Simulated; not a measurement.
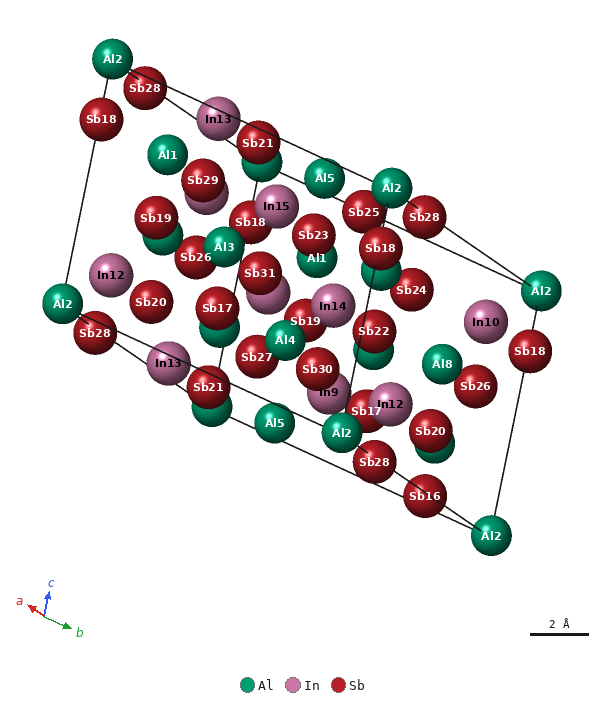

**Figure 1.** The structure of run A (spheres-only view of the cell of the calculation, seen at an oblique angle; atoms are numbered from 1 in the order of the input). An atom can appear more than once, as a periodic image.

## Al₈In₇Sb₁₆: one change and its effect

System: Al₈In₇Sb₁₆ (defect cell, 31 atoms in the cell, total charge −1).
Method of run A: DFT PBE, scalar-relativistic, plane waves, PAW, spin-polarised.

The structure derives from a Materials Project entry. Text and figures count atoms from 1; the logs count them from 0 in places.

### Input, run A
```yaml
crystal:
  lattice:
    - [-9.076637343, 0.0, 6.4307108725]
    - [0.0, 9.076637343, -6.4307108725]
    - [0.0, -9.076637343, -6.4307108725]
  atoms:
    - { symbol: Al, position: [0.0024008988, 0.2483541889, 0.7450789443] }
    - { symbol: Al, position: [0.0029440995, 0.0044763732, 1.0077116787] }
    - { symbol: Al, position: [0.0025038861, 0.4948946101, 0.4986917794] }
    - { symbol: Al, position: [0.0028671753, 0.7574305757, 0.2548045151] }
    - { symbol: Al, position: [0.4962280793, 0.4953247034, -0.008069828] }
    - { symbol: Al, position: [0.4962327999, 0.7417552783, 0.7454922427] }
    - { symbol: Al, position: [0.4957921565, 0.250975148, 0.2542055674] }
    - { symbol: Al, position: [0.4957495816, 0.0039525894, 0.5010593081] }
    - { symbol: In, position: [0.2493389767, 0.5155163255, 0.2315328051] }
    - { symbol: In, position: [0.249402286, -0.0186237763, 0.7657496034] }
    - { symbol: In, position: [0.2492659593, 0.2495877802, 0.4998157117] }
    - { symbol: In, position: [0.7152139079, -0.0161414687, 0.2340272187] }
    - { symbol: In, position: [0.74929474, 0.2495420325, -0.0002370877] }
    - { symbol: In, position: [0.7493199303, 0.7495380419, 0.4997820783] }
    - { symbol: In, position: [0.7835182363, 0.5179676976, 0.7682130677] }
    - { symbol: Sb, position: [0.0441260621, 0.784353658, 0.0359826236], spin: 0.5 }
    - { symbol: Sb, position: [0.0009986731, 0.5129561966, 0.257760845] }
    - { symbol: Sb, position: [0.001037326, 0.0074802938, 0.7632414103] }
    - { symbol: Sb, position: [-0.0161732394, 0.2428998297, 0.4931389171] }
    - { symbol: Sb, position: [0.4524558956, -0.0131543728, 0.2374050718], spin: 0.5 }
    - { symbol: Sb, position: [0.4976733928, 0.2558876078, 0.0116075553] }
    - { symbol: Sb, position: [0.4976568237, 0.7613588015, 0.5059846478] }
    - { symbol: Sb, position: [0.5147794406, 0.5083474039, 0.7585268818] }
    - { symbol: Sb, position: [0.2451775665, 0.7150203769, 0.7581769387], spin: 0.5 }
    - { symbol: Sb, position: [0.2495925619, 0.5092373648, 0.9667673768], spin: 0.5 }
    - { symbol: Sb, position: [0.2493140998, 0.9908838037, 0.5066092465] }
    - { symbol: Sb, position: [0.249324761, 0.2564179937, 0.2411165046] }
    - { symbol: Sb, position: [0.7438197431, 0.9861538751, 0.988075494] }
    - { symbol: Sb, position: [0.7548315258, 0.2433903453, 0.7418820319] }
    - { symbol: Sb, position: [0.743753615, 0.7378900243, 0.23636568] }
    - { symbol: Sb, position: [0.7549273108, 0.4917179893, 0.4937225903] }
  host:
    lattice:
      - [4.5383186715, 0.0, 0.0]
      - [0.0, 4.5383186715, 0.0]
      - [0.0, 0.0, 6.4307108725]
    atoms:
      - { symbol: Al, position: [0.0, 0.0, 0.0] }
      - { symbol: In, position: [0.5, 0.5, 0.5] }
      - { symbol: Sb, position: [0.0, 0.5, 0.2323865338] }
      - { symbol: Sb, position: [0.5, 0.0, 0.7676134662] }
total_charge: -1
basis:
  ecutwfc: 420
  xc_grid: 2
kpoints:
  mp_grid: { grid: [2, 2, 2], shift: [0.5, 0.5, 0.5] }
hamiltonian:
  xc: pbe
scf:
  occupations: { method: gaussian, width: 0.02 }
output:
  forces: true
  stress: false
  eigenvalues: true
  populations: true
  charged_corrections:
    defect_position: [0.25, 0.75, 0.0]
    epsilon: [[18.0148, 0.0, 0.0], [0.0, 18.0148, 0.0], [0.0, 0.0, 16.9512]]
  write_density: true
  write_potential: true
  elf: true
  volumetric_format: npy
magnetization:
  spin_polarized: true
relax:
  adjacent_minimum: "off"
  f_tol: 0.025
  max_steps: 45
```

Command:
```bash
dft run input.yaml --threads 4 --pin off --max-ram 10240MiB --backend cpu --events-out ev --progress --plain --runs-dir out
```

Hardware: 4 threads of AMD EPYC (Zen 5), 32 GiB of memory available, shared host.

### Output, shortened to warnings, some set-up lines, iterations and results (run A)
```
Basis set: ecut = 420 eV, 20833 PW (Γ), exchange–correlation on 150×150×150 points (8 copies of the dense FFT grid, shifted against one another)
Symmetry: 1 space group operations
k-points: 4 of 8 (time reversal used)
Initial density: superposition of atomic densities (chi_scale 0.1, normalization cell)
[...]
SCF iter   1: F=—  HF=-147233.969482 eV  |F-HF|=—  |Δ(HF+E_count)|=         —  Δρ=1.51e-2 (↑1.51e-2 ↓1.37e-2)  dr2=7.34e0  dr2_m=7.26e-1  M=1.000 μB ∫|m|=1.008 μB  β_m=0.30  …
SCF iter   2: F=—  HF=-147233.404943 eV  |F-HF|=—  |Δ(HF+E_count)|=   5.65e-1  Δρ=1.13e-2 (↑1.13e-2 ↓1.05e-2)  dr2=4.49e0  dr2_m=3.62e-1  M=1.000 μB ∫|m|=1.009 μB  β_m=0.30  …
SCF iter   3: F=—  HF=-147232.865331 eV  |F-HF|=—  |Δ(HF+E_count)|=   5.40e-1  Δρ=5.62e-3 (↑4.65e-3 ↓5.62e-3)  dr2=4.02e-1  dr2_m=1.81e-1  M=1.000 μB ∫|m|=1.010 μB  β_m=0.30  …
SCF iter   4: F=—  HF=-147232.762387 eV  |F-HF|=—  |Δ(HF+E_count)|=   1.03e-1  Δρ=3.32e-3 (↑3.06e-3 ↓3.32e-3)  dr2=9.12e-2  dr2_m=9.04e-2  M=1.000 μB ∫|m|=1.012 μB  β_m=0.30  …
SCF iter   5: F=—  HF=-147232.783738 eV  |F-HF|=—  |Δ(HF+E_count)|=   2.14e-2  Δρ=2.35e-3 (↑2.26e-3 ↓2.35e-3)  dr2=4.71e-2  dr2_m=4.51e-2  M=1.000 μB ∫|m|=1.015 μB  β_m=0.30  …
[... 33 lines ...]
SCF iter   1: F=—  HF=-147232.877791 eV  |F-HF|=—  |Δ(HF+E_count)|=         —  Δρ=1.09e-6 (↑1.09e-6 ↓1.01e-6)  dr2=1.79e-7  dr2_m=8.03e-10  M=1.000 μB ∫|m|=1.028 μB  β_m=0.30 …
SCF iter   2: F=—  HF=-147232.877791 eV  |F-HF|=—  |Δ(HF+E_count)|=   1.07e-8  Δρ=8.92e-7 (↑8.92e-7 ↓8.53e-7)  dr2=1.39e-7  dr2_m=5.27e-10  M=1.000 μB ∫|m|=1.028 μB  β_m=0.65 …
SCF iter   3: F=-147232.877791 eV  HF=-147232.877791 eV  |F-HF|=8.79e-9  |Δ(HF+E_count)|=   4.15e-8  Δρ=2.97e-7 (↑2.97e-7 ↓2.87e-7)  dr2=2.60e-8  dr2_m=3.49e-11  M=1.000 μB …
SCF 4 converged in 3 iterations: F = -147232.877791 eV  dr2 = 2.60e-8
relax step   4: F+E_penalty+E_count = -147232.87779125 eV  Δ(F+E_penalty+E_count) = -7.512e-8 eV  max|allowed force component| = 1.099e-2 eV/Å  Δτ_max = 0.0000 Å  (3 SCF …
SCF converged after 3 iterations
Magnetization: 1.0000 μB (178.5000 up, 177.5000 down)
Absolute magnetization: 1.0334 μB (∫|ρ↑−ρ↓|, with the PAW one-centre terms)
Spin contamination: 0.0024 ħ² per cell (⟨S²⟩ above its minimum at these occupations)
Per-site moments (μB) at R_I (Å): [(0.0036323774676673597, 1.1242651041827794), (0.003356351618060411, 1.1243273147644848), (0.00362459658489194, 1.1239461123666803), (0.0032951314601964766, 1.1244508158594668), (0.0036692699946931613, 1.1241163334629676), (0.003638983447426804, …
Free energy (F): -147232.877791 eV
Harris-Foulkes:  -147232.877791 eV  (|F-HF|=8.79e-9)
Internal energy: -147232.872318 eV  (E = F + TS)
E sigma→0 (E₀):  -147232.875055 eV
Entropy (-TS):   -0.005473 eV (-0.177 meV/atom)
Fermi energy:    5.820164 eV
--- Per-component energies (eV) ---
  E_band       = -3969.089047
  E_kinetic    = 5177.356540
  E_local      = -41605.150207  (includes V_loc(G=0)·N_el)
  E_nonlocal   = 8459.474042
  E_hartree    = 18272.684166
  E_xc         = -4027.853902
  E_vxc        = -2450.554485  (∫ρ·V_xc dr)
  E_paw        = -106045.323769  (= ΣΔE_a)
  E_vpaw       = -10095.586709  (= ΣTr[D̂ρ^β])
  E_aug_tail   = 0.000138  (compensation charges beyond the density's cutoff)
  E_ewald      = -27464.059325
  E_smearing   = -0.005473  (= −TS)
  E_closure    = -0.000000  (closes the sum)
  E_deformation_potential = -11.361098  (in the stress; not in F)
  Σ components = -147232.877791   (vs F -147232.877791, Δ=0.00e0)
--- Forces (eV/Å), atoms counted from 1 ---
  atom   1  Al     0.00154164     0.00400020    -0.00728003
[...]
```

Run B used a changed input.

### The two runs side by side

| quantity | run A | run B |
| --- | --- | --- |
| outcome | converged | converged |
| free energy per atom (eV) | −4749.4477 | −4749.8158 |
| gap on the mesh (eV) | 0.00 | 0.00 |
| net moment of the cell (μB) | 1.00 | 0.44 |
| absolute moment of the cell (μB) | 1.03 | 0.45 |
| largest force (eV/Å) | 0.013 | 0.019 |
| SCF iterations | 35 | 36 |
| irreducible k-points | 4 | 4 |
| wall time (shared host) | 2.6 min | 2.9 min |

Which change of the input explains these differences?

The change (lines with − go, lines with + come):
```diff
-total_charge: -1
+total_charge: 1
```

The total energies belong to different systems, so their difference says nothing on which is more stable or more accurate. The net moment of the cell goes from 1.00 to 0.44 μB. A charged cell is computed with a uniform neutralising background, so its energy and pressure depend on the cell and aren't those of a real crystal. The SCF takes 36 iterations over all geometry steps against 35.

### Output, shortened to warnings, some set-up lines, iterations and results (run B)
```
Basis set: ecut = 420 eV, 20833 PW (Γ), exchange–correlation on 150×150×150 points (8 copies of the dense FFT grid, shifted against one another)
Symmetry: 1 space group operations
k-points: 4 of 8 (time reversal used)
Initial density: superposition of atomic densities (chi_scale 0.1, normalization cell)
[...]
SCF iter   1: F=—  HF=-147245.667511 eV  |F-HF|=—  |Δ(HF+E_count)|=         —  Δρ=1.53e-2 (↑1.41e-2 ↓1.53e-2)  dr2=8.32e0  dr2_m=7.44e-1  M=0.491 μB ∫|m|=0.517 μB  β_m=0.30  …
SCF iter   2: F=—  HF=-147245.142192 eV  |F-HF|=—  |Δ(HF+E_count)|=   5.25e-1  Δρ=1.16e-2 (↑1.08e-2 ↓1.16e-2)  dr2=5.31e0  dr2_m=3.70e-1  M=0.500 μB ∫|m|=0.519 μB  β_m=0.30  …
SCF iter   3: F=—  HF=-147244.181138 eV  |F-HF|=—  |Δ(HF+E_count)|=   9.61e-1  Δρ=4.88e-3 (↑4.88e-3 ↓4.86e-3)  dr2=3.16e-1  dr2_m=1.88e-1  M=0.490 μB ∫|m|=0.502 μB  β_m=0.30  …
SCF iter   4: F=—  HF=-147244.186873 eV  |F-HF|=—  |Δ(HF+E_count)|=   5.73e-3  Δρ=3.43e-3 (↑3.43e-3 ↓3.40e-3)  dr2=1.75e-1  dr2_m=9.30e-2  M=0.507 μB ∫|m|=0.515 μB  β_m=0.30  …
SCF iter   5: F=—  HF=-147244.242748 eV  |F-HF|=—  |Δ(HF+E_count)|=   5.59e-2  Δρ=2.37e-3 (↑2.37e-3 ↓2.34e-3)  dr2=4.12e-2  dr2_m=4.58e-2  M=0.554 μB ∫|m|=0.559 μB  β_m=0.30  …
[... 34 lines ...]
SCF iter   1: F=—  HF=-147244.290961 eV  |F-HF|=—  |Δ(HF+E_count)|=         —  Δρ=1.18e-6 (↑1.18e-6 ↓1.09e-6)  dr2=1.90e-7  dr2_m=1.16e-9  M=0.443 μB ∫|m|=0.447 μB  β_m=0.30  …
SCF iter   2: F=—  HF=-147244.290961 eV  |F-HF|=—  |Δ(HF+E_count)|=   1.76e-8  Δρ=9.59e-7 (↑9.59e-7 ↓9.04e-7)  dr2=1.47e-7  dr2_m=8.24e-10  M=0.443 μB ∫|m|=0.447 μB  β_m=0.65 …
SCF iter   3: F=-147244.290961 eV  HF=-147244.290961 eV  |F-HF|=8.35e-9  |Δ(HF+E_count)|=   6.36e-8  Δρ=3.78e-7 (↑3.78e-7 ↓3.68e-7)  dr2=4.01e-8  dr2_m=9.25e-11  M=0.443 μB …
SCF 4 converged in 3 iterations: F = -147244.290961 eV  dr2 = 4.01e-8
relax step   4: F+E_penalty+E_count = -147244.29096126 eV  Δ(F+E_penalty+E_count) = -7.544e-8 eV  max|allowed force component| = 1.692e-2 eV/Å  Δτ_max = 0.0000 Å  (3 SCF …
SCF converged after 3 iterations
Magnetization: 0.4428 μB (177.2214 up, 176.7786 down)
Absolute magnetization: 0.4483 μB (∫|ρ↑−ρ↓|, with the PAW one-centre terms)
Spin contamination: 0.0007 ħ² per cell (⟨S²⟩ above its minimum at these occupations)
Per-site moments (μB) at R_I (Å): [(0.0019900344675229118, 1.1183435158094621), (0.0020628074927509818, 1.1185017489833424), (0.0019816054961256844, 1.1185091279886537), (0.0020190411552747606, 1.1183367837068978), (0.002018386640430448, 1.1186908874442265), (0.0019904176875154096, …
Free energy (F): -147244.290961 eV
Harris-Foulkes:  -147244.290961 eV  (|F-HF|=8.35e-9)
Internal energy: -147244.284039 eV  (E = F + TS)
E sigma→0 (E₀):  -147244.287500 eV
Entropy (-TS):   -0.006922 eV (-0.223 meV/atom)
Fermi energy:    5.550312 eV
--- Per-component energies (eV) ---
  E_band       = -3991.870310
  E_kinetic    = 5155.330895
  E_local      = -41570.764194  (includes V_loc(G=0)·N_el)
  E_nonlocal   = 8454.820354
  E_hartree    = 18243.932267
  E_xc         = -4009.875469
  E_vxc        = -2426.938233  (∫ρ·V_xc dr)
  E_paw        = -106042.662284  (= ΣΔE_a)
  E_vpaw       = -10092.186004  (= ΣTr[D̂ρ^β])
  E_aug_tail   = 0.000138  (compensation charges beyond the density's cutoff)
  E_ewald      = -27475.065746
  E_smearing   = -0.006922  (= −TS)
  E_closure    = -0.000000  (closes the sum)
  E_deformation_potential = 11.361098  (in the stress; not in F)
  Σ components = -147244.290961   (vs F -147244.290961, Δ=0.00e0)
--- Forces (eV/Å), atoms counted from 1 ---
  atom   1  Al     0.00317260     0.00316225     0.00796708
[...]
```

For both runs: The cell is charged and computed with a neutralising background, so its energy and pressure depend on the cell and aren't those of a real crystal.
